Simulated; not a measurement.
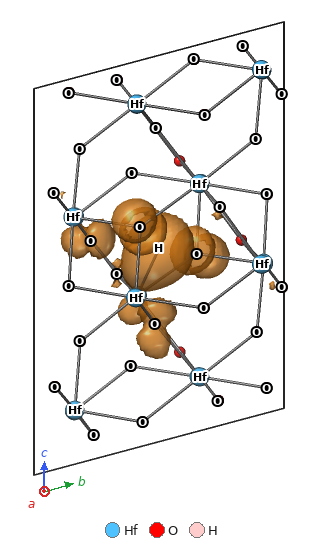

*Interstitial H in HfO2 (48-site supercell, relaxed). Density of the Kohn–Sham states between −0.83 and −0.61 eV from the Fermi level (set midway between the highest filled and lowest empty level), scaled to one electron: orange surface at 0.015 1/Å³, in the supercell (defect at the centre) seen along the a axis.*

Host space group P4_2/mnm; k mesh 2×2×1, Gaussian smearing of 0.05 eV; spin-polarised. The H atom has relaxed 0.8 Å away from where it was put; distances are from its end position. The host cell comes from a database of computed structures, not from a measurement. Periodic copies of the defect are only 7.5 Å apart, so its states may overlap. The defect started at one place with small seeded moments; other sites and spin states weren't tried.

These are results of an electronic-structure code, DFT PBE, scalar-relativistic, plane waves, PAW, not measurements.

Core electrons are frozen (PAW), so the fields are smoothed inside the atomic spheres.

Q: Is this a localised defect state, and where does it sit?

A: The state is localised: about 90 % of it stands above the even share that like atoms far from the site hold, and about 85 % lies on the six atoms within 2.3 Å of the site, out of 49. The largest shares are on the H atom at the site (35 %), one O atom 1.9 Å from the site (15 %), one O atom 2.0 Å from the site (15 %) and two O atoms 2.2 Å from the site (15 % together).
Shares are sums over atomic cells sized by the Bader volumes.
Projected on a minimal set of atomic orbitals, a measure other than the cells, its character is O 2p (45 %), H 1s (40 %) and Hf 5d (15 %).
The window holds 1 spin-orbital, filled, all of one spin.
The perfect supercell's gap on this k mesh is 4.0 eV (semilocal functionals narrow gaps, and a coarse mesh can miss the band edges).

Run times: 4 timed runs behind this (inputs of 48 to 49 atoms) took 23 s to 14 min of wall time each, on 4 threads of Arm Neoverse N1. Launch command: `dft run input.yaml --threads 4 --pin off --max-ram 10240MiB --backend cpu --events-out ev --progress --plain --runs-dir out`. The machines were shared with other jobs. The program was a development build.
